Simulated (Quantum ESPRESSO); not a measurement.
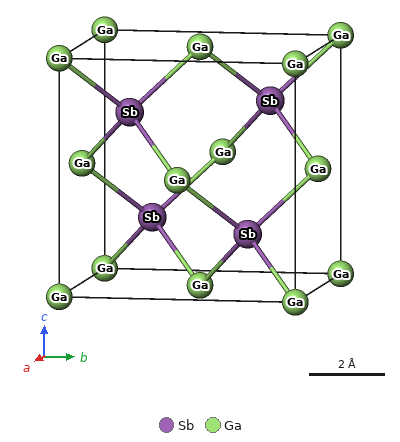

**Figure 1.** The structure (ball-and-stick view of the cell 4 times as large as that of the calculation, set on its symmetry axes, seen slightly off an axis). Near neighbours in the crystal (not all of them lie inside the picture): Sb has 4 Ga at 2.78 Å; Ga has 4 Sb at 2.78 Å.

Single-point calculation, with input and output: GaSb

The run: single-point calculation of GaSb (2 atoms in the cell). Method and program: Kohn-Sham DFT of a periodic cell, PBE, PseudoDojo 0.5 SR PBE standard, no spin polarisation (Quantum ESPRESSO 7.5).

The structure derives from an entry of the Crystallography Open Database. The geometry was changed: volume scaled by 1.15.

## Output
```
This program is part of the open-source Quantum ESPRESSO suite
     for quantum simulation of materials; please cite
         "P. Giannozzi et al., J. Phys.:Condens. Matter 21 395502 (2009);
         "P. Giannozzi et al., J. Phys.:Condens. Matter 29 465901 (2017);
         "P. Giannozzi et al., J. Chem. Phys. 152 154105 (2020);
          URL
     in publications or presentations arising from this work. More details at

     Message from routine setup:
     using ibrav=0 with symmetry is DISCOURAGED, use correct ibrav instead

     G-vector sticks info
     --------------------
     sticks:   dense  smooth     PW     G-vecs:    dense   smooth      PW
     Sum        1627    1627    451                43143    43143    6423

     Using Slab Decomposition

     bravais-lattice index     =            0
     lattice parameter (alat)  =       8.5650  a.u.
     unit-cell volume          =     444.2862 (a.u.)^3
     number of atoms/cell      =            2
     number of atomic types    =            2
     number of electrons       =        28.00
     number of Kohn-Sham states=           21
     kinetic-energy cutoff     =      80.0000  Ry
     charge density cutoff     =     320.0000  Ry
     scf convergence threshold =      4.0E-10
     mixing beta               =       0.5000
     number of iterations used =            8  plain     mixing
     Exchange-correlation= PBE
                           (   1   4   3   4   0   0   0)

     celldm(1)=   8.564972  celldm(2)=   0.000000  celldm(3)=   0.000000
     celldm(4)=   0.000000  celldm(5)=   0.000000  celldm(6)=   0.000000

     crystal axes: (cart. coord. in units of alat)
               a(1) = (   0.000000   0.707107   0.707107 )
               a(2) = (   0.707107   0.000000   0.707107 )
               a(3) = (   0.707107   0.707107   0.000000 )

     reciprocal axes: (cart. coord. in units 2 pi/alat)
               b(1) = ( -0.707107  0.707107  0.707107 )
               b(2) = (  0.707107 -0.707107  0.707107 )
               b(3) = (  0.707107  0.707107 -0.707107 )

     PseudoPot. # 1 for Sb read from file:
     Sb.upf
     Pseudo is Norm-conserving + core correction, Zval = 15.0
     Generated using ONCVPSP code by D. R. Hamann
     Using radial grid of 1434 points,  6 beta functions with:
                l(1) =   0
                l(2) =   0
                l(3) =   1
                l(4) =   1
                l(5) =   2
                l(6) =   2

     PseudoPot. # 2 for Ga read from file:
     Ga.upf
     Pseudo is Norm-conserving + core correction, Zval = 13.0
     Generated using ONCVPSP code by D. R. Hamann
     Using radial grid of 1902 points,  6 beta functions with:
                l(1) =   0
                l(2) =   0
                l(3) =   1
                l(4) =   1
                l(5) =   2
                l(6) =   2

     atomic species   valence    mass     pseudopotential
     Sb               15.00   121.76000     Sb( 1.00)
     Ga               13.00    69.72300     Ga( 1.00)

     24 Sym. Ops. (no inversion) found

   Cartesian axes

     site n.     atom                  positions (alat units)
         1        Sb     tau(   1) = (   1.0606602   1.0606602   1.0606602  )
         2        Ga     tau(   2) = (   0.0000000   0.0000000   0.0000000  )

     number of k points=     8  Fermi-Dirac smearing, width (Ry)=  0.0037
                       cart. coord. in units 2pi/alat
        k(    1) = (   0.0000000   0.0000000   0.0000000), wk =   0.0312500
        k(    2) = (   0.1767767   0.1767767  -0.1767767), wk =   0.2500000
        k(    3) = (  -0.3535534  -0.3535534   0.3535534), wk =   0.1250000
        k(    4) = (   0.3535534   0.0000000   0.0000000), wk =   0.1875000
        k(    5) = (  -0.1767767  -0.5303301   0.5303301), wk =   0.7500000
        k(    6) = (   0.0000000  -0.3535534   0.3535534), wk =   0.3750000
        k(    7) = (  -0.7071068   0.0000000   0.0000000), wk =   0.0937500
        k(    8) = (  -0.7071068   0.3535534   0.0000000), wk =   0.1875000

     Dense  grid:    43143 G-vectors     FFT dimensions: (  50,  50,  50)

     Initial potential from superposition of free atoms

     starting charge      27.9968, renormalised to      28.0000
     Starting wfcs are   18 randomized atomic wfcs +    3 random wfcs

     Self-consistent Calculation

     iteration #  1     ecut=    80.00 Ry     beta= 0.50
     Davidson diagonalization with overlap
     ethr =  1.00E-02,  avg # of iterations =  5.1

     Threshold (ethr) on eigenvalues was too large:
     Diagonalizing with lowered threshold

     Davidson diagonalization with overlap
     ethr =  9.39E-05,  avg # of iterations =  3.6

     total energy              =    -334.86130905 Ry
     estimated scf accuracy    <       0.02660362 Ry

     iteration #  2     ecut=    80.00 Ry     beta= 0.50
     Davidson diagonalization with overlap
     ethr =  9.50E-05,  avg # of iterations =  1.2

     total energy              =    -334.86278200 Ry
     estimated scf accuracy    <       0.00489964 Ry

     iteration #  3     ecut=    80.00 Ry     beta= 0.50
     Davidson diagonalization with overlap
     ethr =  1.75E-05,  avg # of iterations =  1.6

     total energy              =    -334.86304953 Ry
     estimated scf accuracy    <       0.00046112 Ry

     iteration #  4     ecut=    80.00 Ry     beta= 0.50
     Davidson diagonalization with overlap
     ethr =  1.65E-06,  avg # of iterations =  6.2

     total energy              =    -334.86309930 Ry
     estimated scf accuracy    <       0.00001728 Ry

     iteration #  5     ecut=    80.00 Ry     beta= 0.50
     Davidson diagonalization with overlap
     ethr =  6.17E-08,  avg # of iterations =  2.1

     total energy              =    -334.86310225 Ry
     estimated scf accuracy    <       0.00000076 Ry

     iteration #  6     ecut=    80.00 Ry     beta= 0.50
     Davidson diagonalization with overlap
     ethr =  2.71E-09,  avg # of iterations =  2.4

     total energy              =    -334.86310251 Ry
     estimated scf accuracy    <       0.00000006 Ry

     iteration #  7     ecut=    80.00 Ry     beta= 0.50
     Davidson diagonalization with overlap
     ethr =  2.03E-10,  avg # of iterations =  4.6

     total energy              =    -334.86310254 Ry
     estimated scf accuracy    <          7.2E-09 Ry

     iteration #  8     ecut=    80.00 Ry     beta= 0.50
     Davidson diagonalization with overlap
     ethr =  2.58E-11,  avg # of iterations =  2.0

     total energy              =    -334.86310254 Ry
     estimated scf accuracy    <          5.4E-10 Ry

     iteration #  9     ecut=    80.00 Ry     beta= 0.50
     Davidson diagonalization with overlap
     ethr =  1.91E-12,  avg # of iterations =  2.1

     End of self-consistent calculation

          k = 0.0000 0.0000 0.0000 (  5329 PWs)   bands (ev):

   -22.0022 -22.0022 -22.0022 -21.9936 -21.9936  -8.2387  -8.2387  -8.2387
    -8.2094  -8.2094  -4.0022   5.6885   6.5909   6.5909   6.5909   9.3828
     9.3828   9.3828  12.2887  15.0226  15.0226

          k = 0.1768 0.1768-0.1768 (  5357 PWs)   bands (ev):

   -22.0020 -22.0015 -22.0015 -21.9934 -21.9934  -8.2462  -8.2351  -8.2351
    -8.2096  -8.2096  -3.4935   2.7373   6.0237   6.0237   7.0804  10.1357
    10.1357  11.2328  13.7314  14.1152  14.1152

          k =-0.3536-0.3536 0.3536 (  5396 PWs)   bands (ev):

   -22.0019 -22.0009 -22.0009 -21.9931 -21.9931  -8.2536  -8.2321  -8.2321
    -8.2091  -8.2091  -2.7088   0.8313   5.6414   5.6414   6.7324  10.3133
    10.3133  13.1292  15.0039  15.8248  16.1000

          k = 0.3536 0.0000 0.0000 (  5353 PWs)   bands (ev):

   -22.0030 -22.0007 -22.0007 -21.9940 -21.9928  -8.2524  -8.2312  -8.2312
    -8.2123  -8.2082  -3.3102   2.5696   5.2361   5.2361   7.9173   9.0464
    11.7002  11.7002  12.7324  15.2324  15.8198

          k =-0.1768-0.5303 0.5303 (  5369 PWs)   bands (ev):

   -22.0025 -22.0002 -21.9999 -21.9938 -21.9926  -8.2586  -8.2286  -8.2276
    -8.2124  -8.2084  -2.4590   0.8773   4.0250   4.9549   8.1706  10.1865
    11.5992  12.0943  15.0183  16.2730  16.3087

          k = 0.0000-0.3536 0.3536 (  5348 PWs)   bands (ev):

   -22.0017 -22.0010 -22.0007 -21.9933 -21.9932  -8.2542  -8.2309  -8.2305
    -8.2103  -8.2097  -2.7817   1.3914   3.9538   5.5873   8.3234  10.9795
    10.9873  11.3663  13.6277  14.7248  16.5506

          k =-0.7071 0.0000 0.0000 (  5410 PWs)   bands (ev):

   -22.0038 -21.9991 -21.9991 -21.9944 -21.9920  -8.2648  -8.2236  -8.2236
    -8.2160  -8.2071  -2.0733   0.3572   4.4633   4.4633   7.6042   8.0744
    14.4020  14.4020  15.5938  16.4336  17.5843

          k =-0.7071 0.3536 0.0000 (  5400 PWs)   bands (ev):

   -22.0019 -22.0010 -21.9991 -21.9938 -21.9926  -8.2608  -8.2281  -8.2248
    -8.2125  -8.2092  -2.0484   0.4487   3.8362   4.0353   9.7516  10.6690
    10.8541  11.3605  15.6406  15.9883  17.3757

     the Fermi energy is     6.6049 ev

!    total energy              =    -334.86310254 Ry
     estimated scf accuracy    <          1.2E-11 Ry
     smearing contrib. (-TS)   =      -0.00035586 Ry
     internal energy E=F+TS    =    -334.86274668 Ry

     The total energy is F=E-TS. E is the sum of the following terms:
     one-electron contribution =    -178.90596339 Ry
     hartree contribution      =     106.26018093 Ry
     xc contribution           =     -87.26086658 Ry
     ewald contribution        =    -174.95609764 Ry

     convergence has been achieved in   9 iterations

     Forces acting on atoms (cartesian axes, Ry/au):

     atom    1 type  1   force =    -0.00000000   -0.00000000    0.00000000
     atom    2 type  2   force =    -0.00000000   -0.00000000    0.00000000

     Total force =     0.000000     Total SCF correction =     0.000000

     Computing stress (Cartesian axis) and pressure

          total   stress  (Ry/bohr**3)                   (kbar)     P=      -28.33
  -0.00019260   0.00000000   0.00000000          -28.33        0.00        0.00
   0.00000000  -0.00019260   0.00000000            0.00      -28.33        0.00
   0.00000000   0.00000000  -0.00019260            0.00        0.00      -28.33

=------------------------------------------------------------------------------=
   JOB DONE.
=------------------------------------------------------------------------------=
```

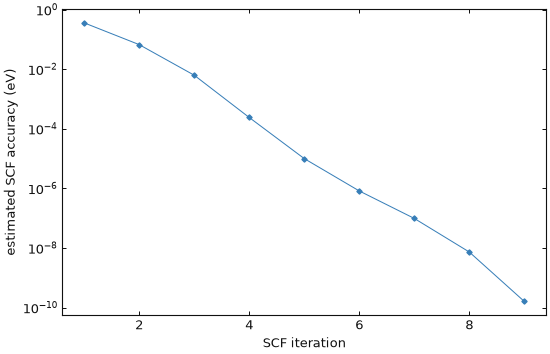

**Figure 2.** Convergence of the self-consistent field: estimated SCF accuracy against the iteration. The field takes 9 iterations in all.

The run was set up as follows.

## The input
```
&CONTROL
  calculation = 'scf'
  prefix = 'pwscf'
  outdir = './tmp'
  pseudo_dir = './pseudo'
  tprnfor = .true.
  tstress = .true.
  disk_io = 'nowf'
/
&SYSTEM
  ibrav = 0
  nat = 2
  ntyp = 2
  ecutwfc = 80
  nbnd = 21
  occupations = 'smearing'
  smearing = 'fd'
  degauss = 0.00367493
/
&ELECTRONS
  conv_thr = 4d-10
  electron_maxstep = 120
  mixing_beta = 0.5
/
ATOMIC_SPECIES
Sb   121.7600 Sb.upf
Ga    69.7230 Ga.upf
CELL_PARAMETERS angstrom
   0.0000000000    3.2048823432    3.2048823432
   3.2048823432    0.0000000000    3.2048823432
   3.2048823432    3.2048823432    0.0000000000
ATOMIC_POSITIONS crystal
Sb     0.7500000000    0.7500000000    0.7500000000
Ga     0.0000000000    0.0000000000    0.0000000000
K_POINTS automatic
4 4 4 0 0 0
```

Run as:
```bash
OMP_NUM_THREADS=2 pw.x -in pw.in > pw.out
```

## Results in brief

- outcome: converged
- space group (tolerance 0.01 Å): F-43m (216)
- electrons treated: 28
- free energy: −4556.0446 eV
- Fermi energy: 6.605 eV
- gap on the k-point mesh: none (metallic)
- pressure: −2.83 GPa
- largest force (length of the vector): under 0.001 eV/Å
- hardware: 2 threads of Arm Neoverse V2, 24 GiB of memory available, shared host
- wall time: 24 s (CPU time 45 s)
- peak memory: 0.08 GiB

## Notes

Points of doubt noted for this run: coarse mesh.
